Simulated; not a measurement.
# LiNbO3: 8 runs along one coordinate

System: LiNbO3 (Cc, 10 atoms in the cell).
Method: DFT PBE, scalar-relativistic, plane waves, PAW, no spin polarisation.

The 8 runs differ only in the geometry, by a shift of atoms along one path in a fixed cell. The shift s is measured from run 5: O9 moves along the Cartesian direction (−0.51, −0.29, 0.81), and Nb3, Nb4, O5, O6, O7, O8 and O10 with it in fixed proportion. The structure derives from an entry of the Crystallography Open Database.

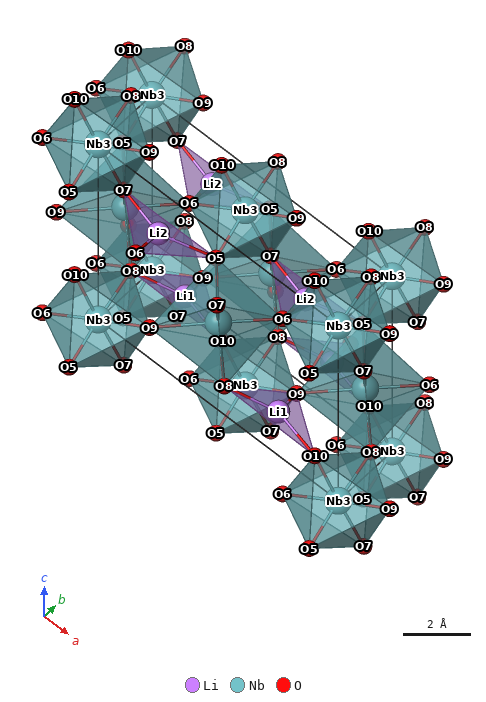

Figure 1. The structure of run 5 (polyhedral view of the cell 2 times as large as that of the calculation, set on its symmetry axes, seen slightly off an axis; polyhedra are completed across the faces of the cell; atoms are numbered from 1 in the order of the input).

**Input of run 5**
```yaml
crystal:
  lattice:
    - [2.6115578418, 1.507783623, 4.5982666595]
    - [-2.6115578418, 1.507783623, 4.5982666595]
    - [0.0, -3.0155672459, 4.5982666595]
  atoms:
    - { symbol: Li, position: [0.2497698959, 0.250115052, 0.250115052] }
    - { symbol: Li, position: [0.7497698959, 0.750115052, 0.750115052] }
    - { symbol: Nb, position: [-0.0008383045, 0.0018860265, -0.0010477219] }
    - { symbol: Nb, position: [0.4991616955, 0.4989522781, 0.5018860265] }
    - { symbol: O, position: [0.1355508954, 0.3551702394, 0.7526913485] }
    - { symbol: O, position: [0.744617303, 0.1396544834, 0.378903247] }
    - { symbol: O, position: [0.374799659, 0.7526913485, 0.1159214758] }
    - { symbol: O, position: [0.874799659, 0.6159214758, 0.2526913485] }
    - { symbol: O, position: [0.244617303, 0.878903247, 0.6396544834] }
    - { symbol: O, position: [0.6355508954, 0.2526913485, 0.8551702394] }
basis:
  ecutwfc: 420
kpoints:
  mp_grid: { grid: [6, 6, 6] }
hamiltonian:
  xc: pbe
scf:
  occupations: { method: gaussian, width: 0.05 }
output:
  forces: true
  stress: true
  eigenvalues: true
```

Command:
```bash
dft run input.yaml --threads 2 --pin off --max-ram 5120MiB --backend cpu --events-out ev --progress --plain --runs-dir out
```

Run 2 differs from it as follows:
```diff
-    - { symbol: Li, position: [0.2497698959, 0.250115052, 0.250115052] }
-    - { symbol: Li, position: [0.7497698959, 0.750115052, 0.750115052] }
-    - { symbol: Nb, position: [-0.0008383045, 0.0018860265, -0.0010477219] }
-    - { symbol: Nb, position: [0.4991616955, 0.4989522781, 0.5018860265] }
-    - { symbol: O, position: [0.1355508954, 0.3551702394, 0.7526913485] }
-    - { symbol: O, position: [0.744617303, 0.1396544834, 0.378903247] }
-    - { symbol: O, position: [0.374799659, 0.7526913485, 0.1159214758] }
-    - { symbol: O, position: [0.874799659, 0.6159214758, 0.2526913485] }
-    - { symbol: O, position: [0.244617303, 0.878903247, 0.6396544834] }
-    - { symbol: O, position: [0.6355508954, 0.2526913485, 0.8551702394] }
+    - { symbol: Li, position: [0.2503068055, 0.2498465973, 0.2498465973] }
+    - { symbol: Li, position: [0.7503068055, 0.7498465973, 0.7498465973] }
+    - { symbol: Nb, position: [0.0011177394, -0.0025147019, 0.0013969626] }
+    - { symbol: Nb, position: [0.5011177394, 0.5013969626, 0.4974852981] }
+    - { symbol: O, position: [0.1234752485, 0.3888965717, 0.7464115353] }
+    - { symbol: O, position: [0.7571769293, 0.1180037979, 0.3572525615] }
+    - { symbol: O, position: [0.3627240121, 0.7464115353, 0.1496478081] }
+    - { symbol: O, position: [0.8627240121, 0.6496478081, 0.2464115353] }
+    - { symbol: O, position: [0.2571769293, 0.8572525615, 0.6180037979] }
+    - { symbol: O, position: [0.6234752485, 0.2464115353, 0.8888965717] }
```

**Results, with one run withheld**

| run | shift s of O9 (Å) | free energy per atom, from the lowest run given (meV) | pressure (GPa) | gap on the mesh (eV) | force along the path (eV/Å) |
| --- | --- | --- | --- | --- | --- |
| 1 | −0.2750 | 152.79 | 7.90 | 2.61 | 16.651 |
| 2 | −0.1750 | ? | ? | ? | ? |
| 3 | −0.0500 | 0.00 | 0.11 | 2.51 | −1.796 |
| 4 | −0.0250 | 6.76 | 0.48 | 2.51 | −3.621 |
| 5 | 0.0000 | 18.15 | 1.09 | 2.52 | −5.501 |
| 6 | 0.0500 | 55.55 | 3.05 | 2.55 | −9.534 |
| 7 | 0.0750 | 82.12 | 4.41 | 2.57 | −11.739 |
| 8 | 0.1000 | 114.38 | 6.02 | 2.59 | −14.104 |

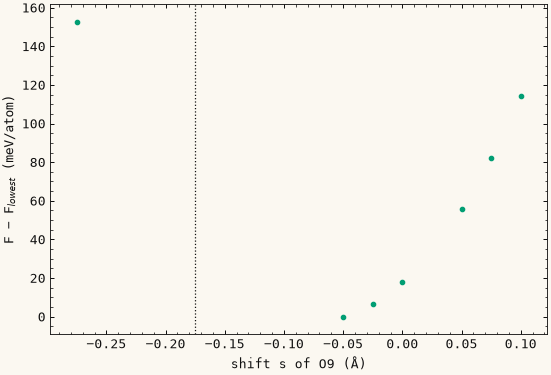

Figure 2. Free energy per atom of the runs given; the dotted line marks run 2.

What should run 2 give?

A cubic polynomial in the coordinate, fitted to the 7 runs given, misses them by at most 0.24 meV per atom. With x = s + 0.0179, it reads F = 9.3004 + 409.45 x + 3976.7 x² + 830.2 x³ (meV per atom). At run 2 it gives 39.90 meV per atom, and the run itself gives 34.33. The slope of the fit gives a force −dF/ds of 7.786 eV/Å along the path (summed over the atoms that move), and the printed forces give 7.463 eV/Å. The fit has its minimum at s = −0.0702 Å. The gap on the mesh lies between 2.51 eV (run 3) and 2.61 eV (run 1); run 2 has 2.54 eV. These are gaps of this functional on this mesh, which can miss the band edges; they aren't the measured gap.

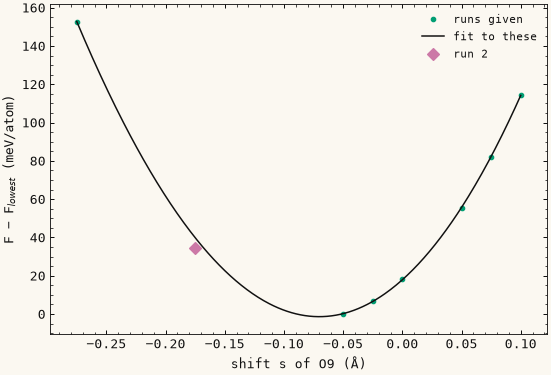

Figure 3. The fit and the withheld run.

**Output, shortened to warnings, some set-up lines, iterations and results (run 2)**
```
Basis set: ecut = 420 eV, 2133 PW (Γ), exchange–correlation on 80×80×80 points (8 copies of the dense FFT grid, shifted against one another)
Symmetry: 2 space group operations
k-points: 68 of 216 (time reversal used)
Initial density: superposition of atomic densities (neutral atoms: chi_scale 0, normalization atom), corrected by the library's trained network
[...]
SCF iter   1: F=—  HF=-12928.815941 eV  |F-HF|=—  |Δ(HF+E_count)|=         —  Δρ=1.94e-3  dr2=2.77e-3  ethr=1.77e-3  ⟨swp⟩=6.2  Hψ=12188  notcnv=0  defer=8
SCF iter   2: F=—  HF=-12928.816584 eV  |F-HF|=—  |Δ(HF+E_count)|=   6.43e-4  Δρ=1.06e-3  dr2=5.67e-4  ethr=4.08e-6  ⟨swp⟩=2.0  Hψ=4914  notcnv=0  defer=47
SCF iter   3: F=—  HF=-12928.816869 eV  |F-HF|=—  |Δ(HF+E_count)|=   2.85e-4  Δρ=4.86e-4  dr2=1.91e-4  ethr=8.34e-7  ⟨swp⟩=2.0  Hψ=4100  notcnv=0  defer=10
SCF iter   4: F=—  HF=-12928.817000 eV  |F-HF|=—  |Δ(HF+E_count)|=   1.31e-4  Δρ=1.03e-4  dr2=9.81e-6  ethr=2.82e-7  ⟨swp⟩=2.0  Hψ=3895  notcnv=0  defer=10
SCF iter   5: F=—  HF=-12928.817008 eV  |F-HF|=—  |Δ(HF+E_count)|=   8.59e-6  Δρ=6.63e-5  dr2=4.30e-6  ethr=1.44e-8  ⟨swp⟩=2.0  Hψ=4363  notcnv=0  defer=10
SCF iter   6: F=—  HF=-12928.817008 eV  |F-HF|=—  |Δ(HF+E_count)|=   2.05e-7  Δρ=2.08e-5  dr2=5.50e-7  ethr=6.32e-9  ⟨swp⟩=2.0  Hψ=4332  notcnv=0  defer=10
SCF iter   7: F=-12928.817009 eV  HF=-12928.817008 eV  |F-HF|=3.65e-8  |Δ(HF+E_count)|=   2.23e-8  Δρ=6.02e-6  dr2=3.44e-8  ethr=1.47e-10  ⟨swp⟩=6.4  Hψ=11169  notcnv=0
SCF 1 converged in 7 iterations: F = -12928.817009 eV  dr2 = 3.44e-8
SCF converged after 7 iterations
Free energy (F): -12928.817009 eV
Harris-Foulkes:  -12928.817008 eV  (|F-HF|=3.65e-8)
Internal energy: -12928.817009 eV  (E = F + TS)
E sigma→0 (E₀):  -12928.817009 eV
Fermi energy:    8.479927 eV
--- Per-component energies (eV) ---
  E_band       = -538.514289
  E_kinetic    = 1884.437439
  E_local      = -4358.428751  (includes V_loc(G=0)·N_el)
  E_nonlocal   = 448.907306
  E_hartree    = 1478.822667
  E_xc         = -817.397033
  E_vxc        = -1020.912869  (∫ρ·V_xc dr)
  E_paw        = -7133.562386  (= ΣΔE_a)
  E_vpaw       = -450.179323  (= ΣTr[D̂ρ^β])
  E_aug_tail   = 0.014734  (compensation charges beyond the density's cutoff)
  E_ewald      = -4431.610985
  E_smearing   = -0.000000  (= −TS)
  E_closure    = 0.000000  (closes the sum)
  Σ components = -12928.817009   (vs F -12928.817009, Δ=0.00e0)
--- Forces (eV/Å), atoms counted from 1 ---
  atom   1  Li    -0.01175497    -0.01223540    -0.00157259
  atom   2  Li    -0.01647365    -0.00406240    -0.00157259
  atom   3  Nb    -0.72315707     0.62645620    -0.01447791
  atom   4  Nb     0.18094844    -0.93950049    -0.01447791
  atom   5  O      0.92120721    -0.41425301    -0.52348788
  atom   6  O     -0.72085622    -0.58469612     1.22155379
  atom   7  O      0.09350427     1.14865035    -0.68201637
  atom   8  O      1.04151251    -0.49334811    -0.68201637
  atom   9  O     -0.86678981    -0.33193174     1.22155379
  atom  10  O      0.10184997     1.00491535    -0.52348788
  max |Σ_I F_I| component: 9.31e-6 eV/Å
--- Stress (GPa, compression-positive) ---
        1.650379      -0.158719      -0.764110
       -0.158719       1.833652      -0.441159
       -0.764110      -0.441159       2.342943
  P = ⅓ Tr σ = 1.9423 GPa (19.423 kbar)
```

Timing: 8 timed runs behind this (PBE single point; inputs of 10 atoms) took 13 to 15 s of wall time each (median 14 s), on 2 threads of AMD EPYC 7R43 (Zen 3). The hosts were shared with other jobs. The program was a development build.
